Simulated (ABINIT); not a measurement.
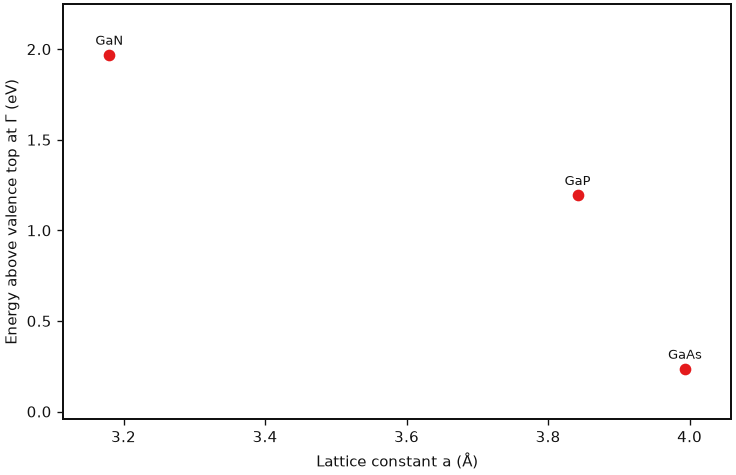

Lowest conduction level at Γ, counted from the valence-band top at Γ, for three wurtzite crystals against the lattice constant, each in its database cell. All by ABINIT with LDA, without spin-orbit coupling, no moments; potentials: JTH PAW LDA v2.0.

How does the value at Γ change from N to As?

GaN 1.97, GaP 1.20 and GaAs 0.24 eV: it falls at each step to the heavier element.

| compound | a (Å) | k mesh | Γ (eV) |
| --- | --- | --- | --- |
| GaN | 3.180 | 13×13×6 | 1.97 |
| GaP | 3.842 | 10×10×5 | 1.20 |
| GaAs | 3.994 | 10×10×5 | 0.24 |

LDA, GGA and most meta-GGA functionals understate gaps. The usual form of GaP is zincblende. GaAs: spin-orbit coupling is left out, which matters for As. The usual form of GaAs is zincblende. The cells aren't all at rest for this functional, so they lie at different pressures.

Cost: 3 timed runs behind this (LDA single point; inputs of 4 atoms) needed 46 s to 1.7 min of wall time each, on one thread of AMD EPYC 9R14 (Zen 4) or Arm Neoverse V2. Launch command: `abinit run.abi > log 2>&1`. The hosts were shared with other jobs.
